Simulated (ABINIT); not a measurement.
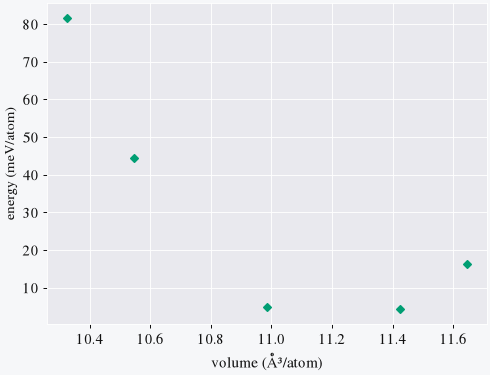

The picture above shows the energy against volume for TaC, space group Fm-3m (No. 225).

Cell as given: a = 3.144 Å, b = 3.144 Å, c = 3.144 Å, α = 60.00°, β = 60.00°, γ = 60.00°; 2 atoms.

How it was computed, with ABINIT 10.8.3: plane-wave DFT, no spin polarisation; energies at scaled volumes of the given cell, shape and fractions fixed, counted from the fit's minimum, third-order Birch-Murnaghan fit. Level: PBE.

```tsv
setting	value
k mesh	10×10×10
occupations	Fermi–Dirac
smearing width	0.05 eV
potentials	JTH PAW PBE v2.0
wave cutoff	435.4 eV
program settings	ecut fine grid 870.764 eV
```

The points at volume 10.77 Å³/atom and 11.21 Å³/atom are left out of the plot. What values does the calculation give there?

```tsv
volume (Å³/atom)	energy (meV/atom)
10.77	18.95
11.21	-0.02
```

Note: cutoff too low for stress; pressures at fixed basis lie under the slope of the energies; the cutoff is too low for a sound stress, which is left out.

Cost: the PBE equation of state behind this (2 atoms in its input) needed 83 s (wall time) on one thread of Intel Xeon Platinum 8259CL (Skylake/Cascade Lake). Launch command: `abinit run.abi > log 2>&1`. The host was shared with other jobs.
